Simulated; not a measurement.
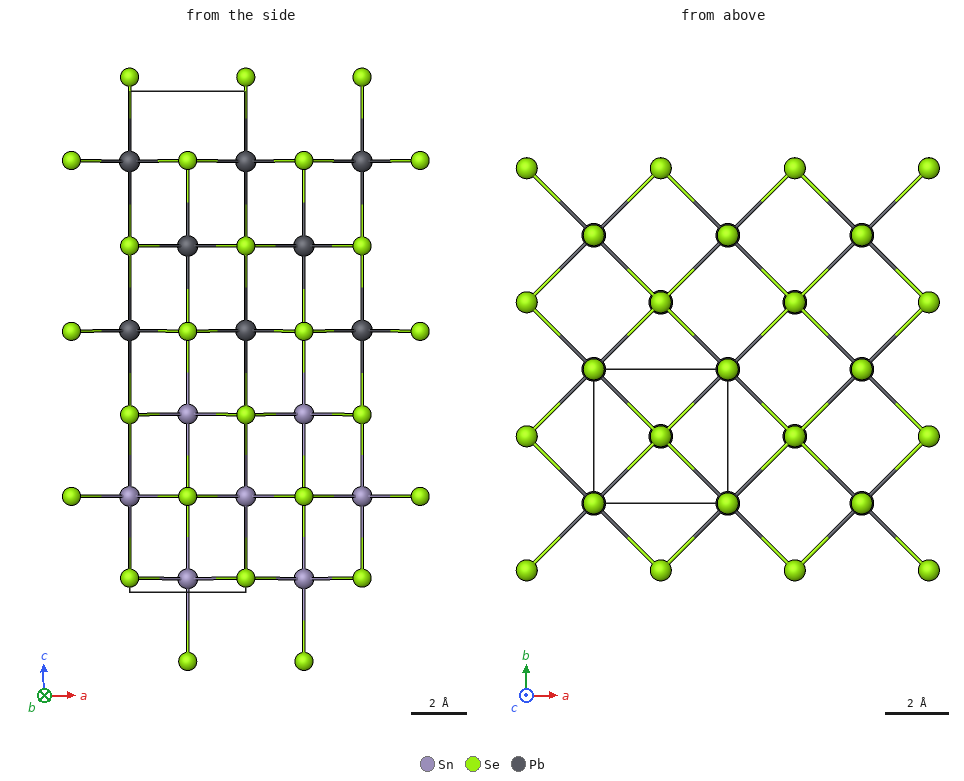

A ball-and-stick picture of a periodic stack of two materials, seen from the side and from above; the box is the simulation cell in a reduced setting, and 2×2 cells are drawn in the plane (a layer on the cell's face shows at both ends).

### Describe the two parts of the stack.

SnSe (1 0 0) (Fm-3m, 6 atoms) and PbSe (1 0 0) (Fm-3m, 6 atoms).

### Give the in-plane cell and the period of the stack.

The in-plane vectors are 4.29 and 4.29 Å long, those of SnSe, to which PbSe is strained; the stack repeats after 18.5 Å.

The atoms and the stacking vector were relaxed with the program, DFT PBE, scalar-relativistic, plane waves, PAW, the in-plane cell held. The two parents, named as they started, are listed structures, not always the stable forms, and thin layers can change their stacking on relaxation.

The PBE cell relaxation behind this (12 atoms in its input) needed 6 min of wall time on one thread of Intel Xeon Platinum 8259CL (Skylake/Cascade Lake), with a peak memory of 1.4 GiB. The host was shared with other jobs. The program was a development build.
